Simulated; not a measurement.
**ZnGeP$_{2}$: band-structure calculation**

The run: band-structure calculation of ZnGeP$_{2}$ (8 atoms in the cell). Method and program: DFT, PBE, plane waves, PAW, no spin polarisation.

The structure derives from a Materials Project entry. The geometry comes from this level: r2SCAN (a point of a series of strains). It belongs to a series of runs on one base structure; here: hydrostatic strain -3.0%. Figures and captions count atoms from 1; the log counts them from 0 in places.

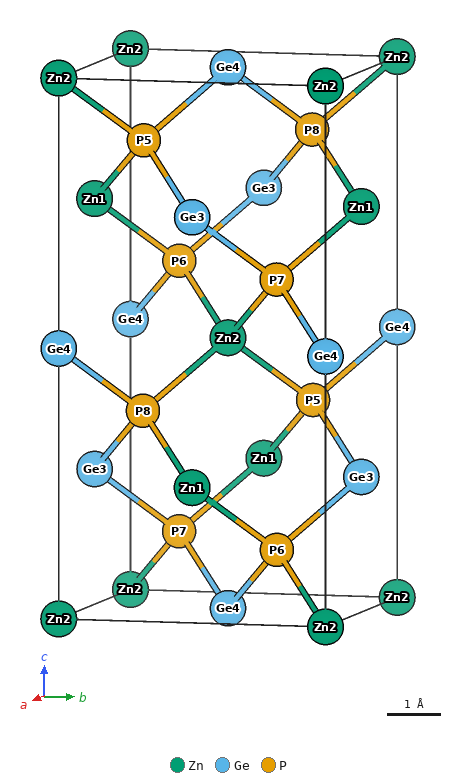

**Figure 1.** The structure (ball-and-stick view of the cell 2 times as large as that of the calculation, set on its symmetry axes, seen slightly off an axis; atoms are numbered from 1 in the order of the input). An atom can appear more than once, as a periodic image.

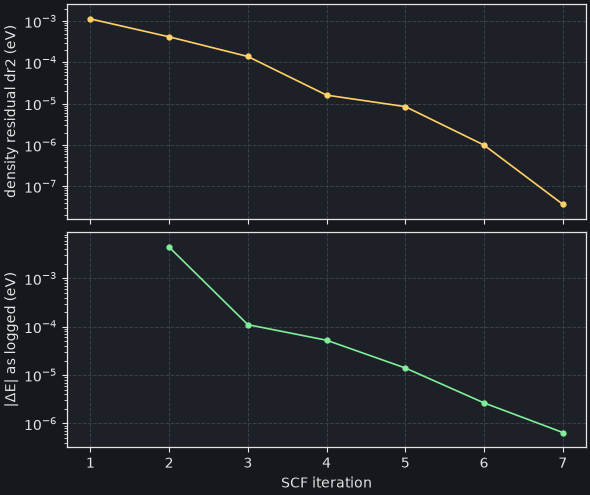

**Figure 2.** Convergence of the self-consistent field: density residual dr2 and size of the energy change against the SCF iteration. The residual falls at every step.

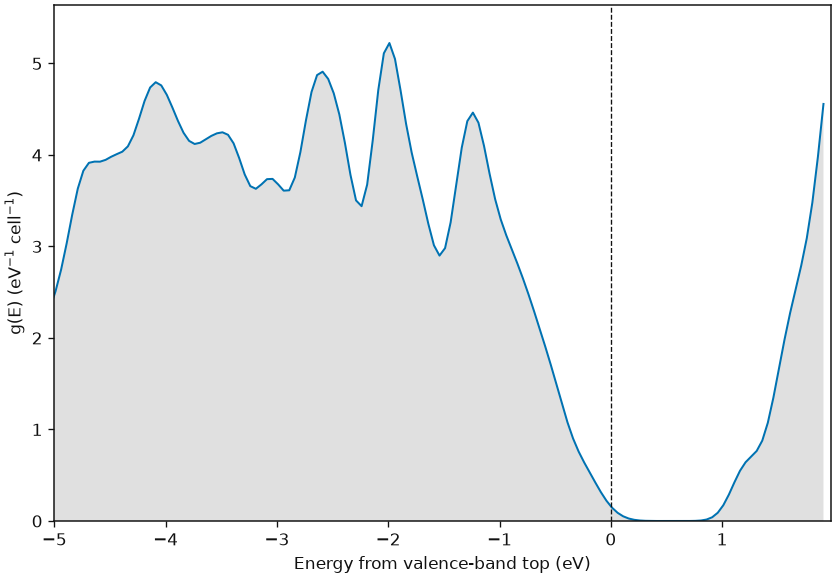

**Figure 3.** Density of states (the curve is built from the levels of the k mesh with Gaussians 0.3 eV wide, which also blur the band edges), with energies from the valence-band top. There is a gap of 1.14 eV on the k-point mesh. The curves stop near 1.4 eV above the Fermi level, where the computed bands end. Small ripples come from the finite k-point mesh.

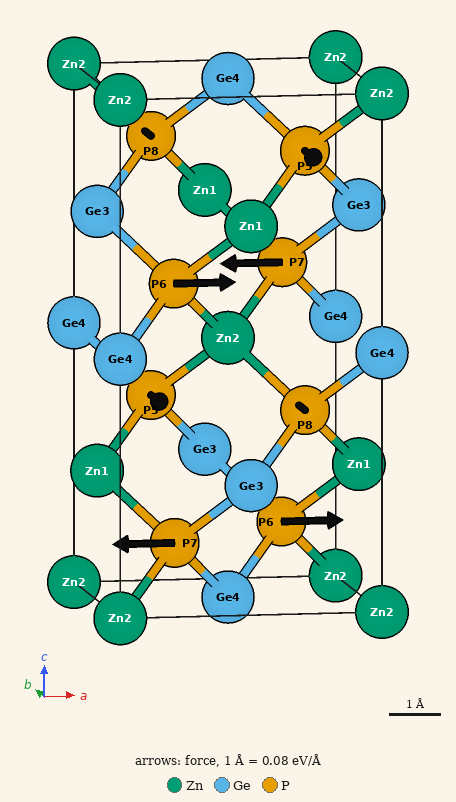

**Figure 4.** Forces on the atoms as black arrows (ball-and-stick view of the cell 2 times as large as that of the calculation, set on its symmetry axes, seen slightly off an axis; atoms are numbered from 1 in the order of the input). The largest act on all 4 P atoms (0.10 eV/Å). The geometry is not a stationary point of this energy.

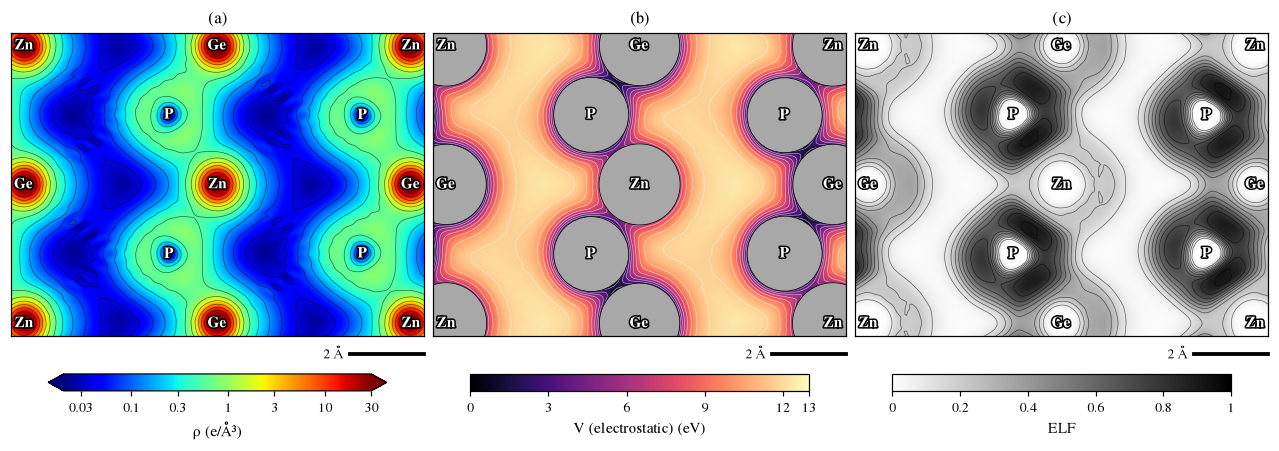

**Figure 5.** (a) valence electron density; (b) electrostatic potential energy of an electron; (c) electron localisation function on the (110) plane of the conventional cell. Grey discs, where drawn, cover atomic cores. Atoms in the plane: Zn, Ge and P. Ge–P (2.27 Å): ρ is about 0.68 e/Å³ halfway; the ELF peaks at about 0.90 between the atoms (localised, shared-pair bonding). Zn–P (2.28 Å): ρ is about 0.57 e/Å³ halfway; the ELF is about 0.65 at the midpoint. Away from the nuclei the density in this plane falls to 0.02 e/Å³ at its lowest. Outside the cores the potential energy rises away from the atoms and is highest about 2.3 Å from the nearest atoms; outside the discs it spans about 12 eV, and its zero is arbitrary. The plotted fields are those of the smooth pseudo-waves, so they aren't physical inside the PAW spheres.

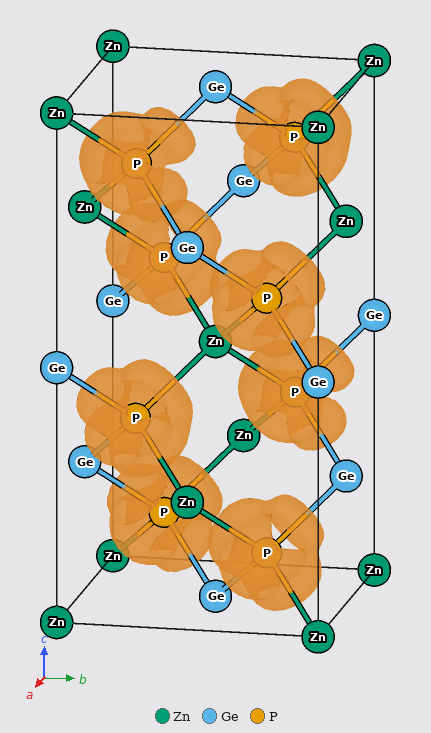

**Figure 6.** Isosurface of the electron localisation function at 0.75 (orange), seen slightly off an axis. Only the valence region is drawn (cores and ρ < 0.01 e/Å³ removed). Sticks mark near contacts. The outline is the cell set on symmetry axes. Values along some short contacts: Zn–P (2.28 Å): the ELF is about 0.65 at the midpoint.

The input that produced these results follows, with the program's output.

**Input file**
```yaml
crystal:
  lattice:
    - [-2.6416403673, 2.6416403673, 5.2046182686]
    - [2.6416403673, -2.6416403673, 5.2046182686]
    - [2.6416403673, 2.6416403673, -5.2046182686]
  atoms:
    - { symbol: Zn, position: [0.75, 0.25, 0.5] }
    - { symbol: Zn, position: [0.0, 0.0, 0.0] }
    - { symbol: Ge, position: [0.25, 0.75, 0.5] }
    - { symbol: Ge, position: [0.5, 0.5, 0.0] }
    - { symbol: P, position: [0.1267469848, 0.625, 0.0017469848] }
    - { symbol: P, position: [0.875, 0.8732530152, 0.4982530152] }
    - { symbol: P, position: [0.375, 0.3767469848, 0.5017469848] }
    - { symbol: P, position: [0.6232530152, 0.125, 0.9982530152] }
kpoints:
  mp_grid: { grid: [6, 6, 6] }
  band_path:
    path:
      - [0.0, 0.0, 0.0]
      - [0.0, 0.0, 0.5]
      - [0.25, 0.25, 0.25]
      - [0.0, 0.5, 0.0]
      - [0.5, 0.5, -0.5]
      - [0.3144035238, 0.6855964762, -0.3144035238]
      - [-0.3144035238, 0.3144035238, 0.3144035238]
      - [-0.1288070476, 0.1288070476, 0.5]
      - [0.5, 0.5, -0.1288070476]
      - [0.434896, -0.434896, 0.434896]
    npoints: 1
hamiltonian:
  xc: pbe
scf:
  occupations: { method: fermi_dirac, width: 0.02 }
  n_extra_bands: 6
output:
  forces: true
  stress: true
  eigenvalues: true
  write_density: true
  write_potential: true
  elf: true
  volumetric_format: npy
```

Launch command:
```bash
dft run input.yaml --threads 2 --pin off --max-ram 20275MiB --backend cpu --events-out ev --progress --plain --runs-dir out
```

**Output**
```
scf.n_extra_bands = 6 over 36 filled bands (N_el = 72.0): the run solves 42 bands
Engine: dft, x86_64-unknown-linux-gnu
Pseudopotentials: kind: paw
Pseudopotential: Zn, paw, valence charge 12, recommended cutoff 420 eV (normal), Zn.paw
Pseudopotential: Ge, paw, valence charge 14, recommended cutoff 420 eV (normal), Ge.paw
Pseudopotential: P, paw, valence charge 5, recommended cutoff 420 eV (normal), P.paw
Functional definition: PBE
  parameter kappa = 0.804
  parameter beta = 0.06672455060314922
  exchange = pbe_x(kappa = kappa, mu = beta*pi^2/3)
  correlation = pbe_c(beta = beta)
Crystal: 8 atoms, lattice volume = 145.277 Å³
Basis set: ecut = 420 eV, 2881 PW (Γ), exchange–correlation on 90×90×90 points (8 copies of the dense FFT grid, shifted against one another)
Bands: 42, of which v1, the nominal top of the filled ones, is band 36 counted from 1 (35 counted from 0)
Symmetry: 8 space group operations
Space group: I-42d (ITA 122), of the structure as read, at distance tolerance 5.3e-5 Å
k-points: 30 of 216 (time reversal used)
Non-local potential: Zn, projectors of the file, l = 0: 2, l = 1: 2, l = 2: 3, l = 3: 1
Non-local potential: Ge, projectors of the file, l = 0: 2, l = 1: 2, l = 2: 3, l = 3: 1
Non-local potential: P, projectors of the file, l = 0: 2, l = 1: 2, l = 2: 2
PAW form: soft (Blöchl's): semilocal exchange-correlation on the pseudo side does not see the compensation charge
PAW one-centre angular grid: Zn, 590 points (default); XC on 64 Gauss nodes
PAW one-centre angular grid: Ge, 590 points (default); XC on 64 Gauss nodes
PAW one-centre angular grid: P, 110 points (default); XC on 64 Gauss nodes
Initial density: superposition of atomic densities (neutral atoms: chi_scale 0, normalization atom), corrected by the library's trained network
Initial wavefunctions: pseudopotential atomic-orbital guess
Functional: x = pbe(κ = 0.804, μ = 0.2195149727645171), c = pbe(β = 0.06672455060314922)
SCF iter   1: F=—  HF=-18251.977146 eV  |F-HF|=—  |Δ(HF+E_count)|=         —  Δρ=9.70e-4  dr2=1.13e-3  ethr=1.77e-3  ⟨swp⟩=9.3  Hψ=5989  notcnv=0
preconditioner: auto → Resta (q_TF=auto, 2.427 Å⁻¹)  ε∞=4.3  [insulator: Δε(μ)=1.141 eV  Ē_g=14.457 eV  σ=0.020 eV  W_gap=1.00  n_scr=36 (ndim 8)  ℏωp=26.1 eV  f_vac=0.001  D(μ)=0.00/eV (n_scr^D=0)  ε∞_Penn≈4.3]
SCF iter   2: F=—  HF=-18251.972750 eV  |F-HF|=—  |Δ(HF+E_count)|=   4.40e-3  Δρ=6.95e-4  dr2=4.16e-4  ethr=1.57e-6  ⟨swp⟩=3.0  Hψ=3014  notcnv=0  defer=43
SCF iter   3: F=—  HF=-18251.972640 eV  |F-HF|=—  |Δ(HF+E_count)|=   1.10e-4  Δρ=3.64e-4  dr2=1.39e-4  ethr=5.78e-7  ⟨swp⟩=2.5  Hψ=2125  notcnv=0  defer=43
SCF iter   4: F=—  HF=-18251.972693 eV  |F-HF|=—  |Δ(HF+E_count)|=   5.25e-5  Δρ=1.15e-4  dr2=1.61e-5  ethr=1.94e-7  ⟨swp⟩=2.0  Hψ=2293  notcnv=0  defer=43
SCF iter   5: F=—  HF=-18251.972707 eV  |F-HF|=—  |Δ(HF+E_count)|=   1.40e-5  Δρ=1.00e-4  dr2=8.49e-6  ethr=2.23e-8  ⟨swp⟩=2.0  Hψ=2293  notcnv=0  defer=43
SCF iter   6: F=—  HF=-18251.972704 eV  |F-HF|=—  |Δ(HF+E_count)|=   2.66e-6  Δρ=3.08e-5  dr2=9.92e-7  ethr=1.18e-8  ⟨swp⟩=2.0  Hψ=2241  notcnv=0  defer=43
SCF iter   7: F=-18251.972705 eV  HF=-18251.972705 eV  |F-HF|=1.63e-8  |Δ(HF+E_count)|=   6.51e-7  Δρ=5.07e-6  dr2=3.66e-8  ethr=1.39e-10  ⟨swp⟩=13.6  Hψ=10316  notcnv=0
SCF 1 converged in 7 iterations: F = -18251.972705 eV  dr2 = 3.66e-8
  greatest PAW one-centre occupation: 0.998 electrons in one spin orbital (limit 2), on the Ge atom at site 3 (counted from 0), in its partial waves of l = 2
NSCF: frozen V_eff on 10 k-points
SCF converged after 7 iterations
Free energy (F): -18251.972705 eV
Harris-Foulkes:  -18251.972705 eV  (|F-HF|=1.63e-8)
Internal energy: -18251.972705 eV  (E = F + TS)
E sigma→0 (E₀):  -18251.972705 eV
Fermi energy:    9.245254 eV
--- Per-component energies (eV) ---
  E_band       = -204.809062
  E_kinetic    = 778.596302
  E_local      = -8995.377175  (includes V_loc(G=0)·N_el)
  E_nonlocal   = 2196.124000
  E_hartree    = 3869.495977
  E_xc         = -679.277869
  E_vxc        = -486.464614  (∫ρ·V_xc dr)
  E_paw        = -9965.705832  (= ΣΔE_a)
  E_vpaw       = -1436.686313  (= ΣTr[D̂ρ^β])
  E_aug_tail   = -0.000140  (compensation charges beyond the density's cutoff)
  E_ewald      = -5455.827967
  E_smearing   = -0.000000  (= −TS)
  E_closure    = -0.000000  (closes the sum)
  Σ components = -18251.972705   (vs F -18251.972705, Δ=0.00e0)
--- Forces (eV/Å), atoms counted from 1 ---
  atom   1  Zn     0.00000000    -0.00000000    -0.00000000
  atom   2  Zn     0.00000000     0.00000000    -0.00000000
  atom   3  Ge     0.00000000     0.00000000     0.00000000
  atom   4  Ge     0.00000000     0.00000000     0.00000000
  atom   5  P     -0.00000000    -0.10129802    -0.00000000
  atom   6  P      0.10129802    -0.00000000    -0.00000000
  atom   7  P     -0.10129802    -0.00000000    -0.00000000
  atom   8  P     -0.00000000     0.10129802    -0.00000000
  max |Σ_I F_I| component: 4.86e-17 eV/Å
--- Stress (GPa, compression-positive) ---
       11.940651       0.000000       0.000000
        0.000000      11.940651      -0.000000
        0.000000      -0.000000      11.938424
  P = ⅓ Tr σ = 11.9399 GPa (119.399 kbar)
--- Band table (eV; the first three rows and the last of 30) ---
  k-point 0: bands = ["-16.3074", "-16.3065", "-16.3065", "-16.2987", "-16.2914", "-16.2914", "-16.2650", "-16.2601", "-16.2590", "-16.2542", "-5.3050", "-1.9272", "-1.9208", "-1.9208", "-1.0883", "1.2284", "1.3322", "1.3836", "1.3836", "1.4176", "1.5516", "1.5781", "1.7377", "1.7394", "1.7814", "1.7814", "3.1653", "3.9434", "3.9434", "4.3051", "4.6355", "5.7334", "5.7334", "8.6050", "8.6050", "8.6846", "9.8590", "10.1918", "10.7485", "11.8360", "11.8360", "11.8867"]
  k-point 1: bands = ["-16.3077", "-16.3063", "-16.3050", "-16.2989", "-16.2923", "-16.2923", "-16.2644", "-16.2602", "-16.2586", "-16.2544", "-5.0951", "-2.4553", "-2.1760", "-1.9422", "-0.6195", "0.9904", "1.3366", "1.3791", "1.4530", "1.4890", "1.4895", "1.5522", "1.6462", "1.7833", "1.7964", "1.9279", "3.0289", "3.9591", "4.1363", "4.7106", "4.8909", "5.8004", "6.1258", "6.9914", "7.8512", "8.4820", "10.2093", "11.1430", "11.6875", "11.8871", "12.2692", "12.5593"]
  k-point 2: bands = ["-16.3074", "-16.3060", "-16.3023", "-16.2990", "-16.2946", "-16.2945", "-16.2629", "-16.2606", "-16.2576", "-16.2552", "-4.5243", "-3.1573", "-2.5297", "-2.1442", "0.0084", "0.7571", "1.3450", "1.3689", "1.4172", "1.4675", "1.5208", "1.5515", "1.6253", "1.6644", "1.7782", "1.8087", "2.6338", "3.7454", "4.6499", "5.3498", "5.8301", "6.0515", "6.4273", "6.6822", "7.2927", "8.1226", "10.6535", "10.9551", "11.5607", "12.4565", "12.5688", "12.7055"]
  k-point 29: bands = ["-16.3091", "-16.3091", "-16.3030", "-16.3030", "-16.2887", "-16.2887", "-16.2645", "-16.2645", "-16.2547", "-16.2547", "-4.2502", "-4.2502", "-1.9741", "-1.9741", "0.4203", "0.4203", "1.3727", "1.3727", "1.4358", "1.4358", "1.5748", "1.5748", "1.6448", "1.6448", "1.8260", "1.8260", "4.5394", "4.5394", "4.7536", "4.7536", "5.9851", "5.9851", "6.5310", "6.5310", "7.0893", "7.0893", "9.8259", "9.8259", "9.9723", "9.9723", "10.9590", "10.9590"]
```

**File rho_z.tsv**
```
# z_ang	rho[e/angstrom^3]
# format = dft-planar-average/11
# lattice	-2.641640367	2.641640367	5.204618269
# lattice	2.641640367	-2.641640367	5.204618269
# lattice	2.641640367	2.641640367	-5.204618269
# sites	8
# site	30	0.000000000	2.641640367	2.602309134
# site	30	0.000000000	0.000000000	0.000000000
# site	32	2.641640367	0.000000000	2.602309134
# site	32	0.000000000	0.000000000	5.204618269
# site	15	1.320820184	-1.311590373	3.903463701
# site	15	1.311590373	1.320820184	6.505772836
# site	15	1.330049995	1.320820184	1.301154567
# site	15	1.320820184	3.953230740	-1.301154567
0.000000	1.045547e0
0.142369	9.910465e-1
0.284738	8.514944e-1
0.427107	6.810299e-1
0.569476	5.287057e-1
0.711845	4.169904e-1
0.854214	3.443998e-1
0.996583	2.993018e-1
1.138952	2.706469e-1
1.281321	2.518966e-1
1.423690	2.404577e-1
1.566059	2.356266e-1
1.708428	2.372325e-1
1.850797	2.453290e-1
1.993166	2.602646e-1
2.135535	2.834409e-1
2.277904	3.191943e-1
2.420273	3.764545e-1
2.562642	4.674558e-1
2.705011	6.005033e-1
2.847380	7.665628e-1
2.989749	9.288132e-1
3.132118	1.031506e0
3.274487	1.031506e0
3.416856	9.288132e-1
3.559225	7.665628e-1
3.701594	6.005033e-1
3.843963	4.674558e-1
3.986332	3.764545e-1
4.128701	3.191943e-1
4.271070	2.834409e-1
4.413439	2.602646e-1
4.555808	2.453290e-1
4.698177	2.372325e-1
4.840545	2.356266e-1
4.982914	2.404577e-1
5.125283	2.518966e-1
5.267652	2.706469e-1
5.410021	2.993018e-1
5.552390	3.443998e-1
5.694759	4.169904e-1
5.837128	5.287057e-1
5.979497	6.810299e-1
6.121866	8.514944e-1
6.264235	9.910465e-1
```

**File v_z.tsv**
```
# z_ang	v_es[eV]	v_tot[eV]
# format = dft-planar-average/11
# xc	pbe
# density_cutoff_ev	1680
# datasets	Zn=:simpson_from_first_knot:soft	Ge=:simpson_from_first_knot:soft	P=:simpson_from_first_knot:soft
# lattice	-2.641640367	2.641640367	5.204618269
# lattice	2.641640367	-2.641640367	5.204618269
# lattice	2.641640367	2.641640367	-5.204618269
# sites	8
# site	30	0.000000000	2.641640367	2.602309134
# site	30	0.000000000	0.000000000	0.000000000
# site	32	2.641640367	0.000000000	2.602309134
# site	32	0.000000000	0.000000000	5.204618269
# site	15	1.320820184	-1.311590373	3.903463701
# site	15	1.311590373	1.320820184	6.505772836
# site	15	1.330049995	1.320820184	1.301154567
# site	15	1.320820184	3.953230740	-1.301154567
0.000000	-7.466423e-1	-1.144341e1
0.142369	-6.087397e-1	-1.127078e1
0.284738	-1.995820e-1	-1.076665e1
0.427107	4.649634e-1	-9.966980e0
0.569476	1.351945e0	-8.923200e0
0.711845	2.408261e0	-7.701435e0
0.854214	3.562059e0	-6.385049e0
0.996583	4.728715e0	-5.071263e0
1.138952	5.815986e0	-3.864501e0
1.281321	6.732733e0	-2.863999e0
1.423690	7.388221e0	-2.160849e0
1.566059	7.691959e0	-1.839034e0
1.708428	7.588958e0	-1.947865e0
1.850797	7.099015e0	-2.469684e0
1.993166	6.301233e0	-3.332679e0
2.135535	5.288085e0	-4.448041e0
2.277904	4.149452e0	-5.721351e0
2.420273	2.978024e0	-7.049257e0
2.562642	1.863052e0	-8.329748e0
2.705011	8.834841e-1	-9.471861e0
2.847380	1.023692e-1	-1.040086e1
2.989749	-4.374063e-1	-1.105832e1
3.132118	-7.120973e-1	-1.140002e1
3.274487	-7.120973e-1	-1.140002e1
3.416856	-4.374063e-1	-1.105832e1
3.559225	1.023692e-1	-1.040086e1
3.701594	8.834841e-1	-9.471861e0
3.843963	1.863052e0	-8.329748e0
3.986332	2.978024e0	-7.049257e0
4.128701	4.149452e0	-5.721351e0
4.271070	5.288085e0	-4.448041e0
4.413439	6.301233e0	-3.332679e0
4.555808	7.099015e0	-2.469684e0
4.698177	7.588958e0	-1.947865e0
4.840545	7.691959e0	-1.839034e0
4.982914	7.388221e0	-2.160849e0
5.125283	6.732733e0	-2.863999e0
5.267652	5.815986e0	-3.864501e0
5.410021	4.728715e0	-5.071263e0
5.552390	3.562059e0	-6.385049e0
5.694759	2.408261e0	-7.701435e0
5.837128	1.351945e0	-8.923200e0
5.979497	4.649634e-1	-9.966980e0
6.121866	-1.995820e-1	-1.076665e1
6.264235	-6.087397e-1	-1.127078e1
```

**Results in brief**

```json
{"quantity": "outcome", "value": "converged"}
{"quantity": "space group (tolerance 0.01 Å)", "value": "I-42d (122)"}
{"quantity": "electrons treated", "value": "72"}
{"quantity": "free energy", "value": "−18251.9727 eV"}
{"quantity": "Fermi energy", "value": "9.245 eV"}
{"quantity": "gap on the k-point mesh", "value": "1.14 eV"}
{"quantity": "pressure", "value": "11.94 GPa"}
{"quantity": "largest force (length of the vector)", "value": "0.101 eV/Å"}
{"quantity": "hardware", "value": "2 threads of AMD EPYC (Zen 3), 288 GiB of memory available, shared host"}
{"quantity": "wall time", "value": "9.3 s (CPU time 18 s)"}
{"quantity": "peak memory", "value": "0.7 GiB"}
```

**Remarks**

The cell is under a pressure of 11.9 GPa at this level, so it is not at its volume of zero pressure.
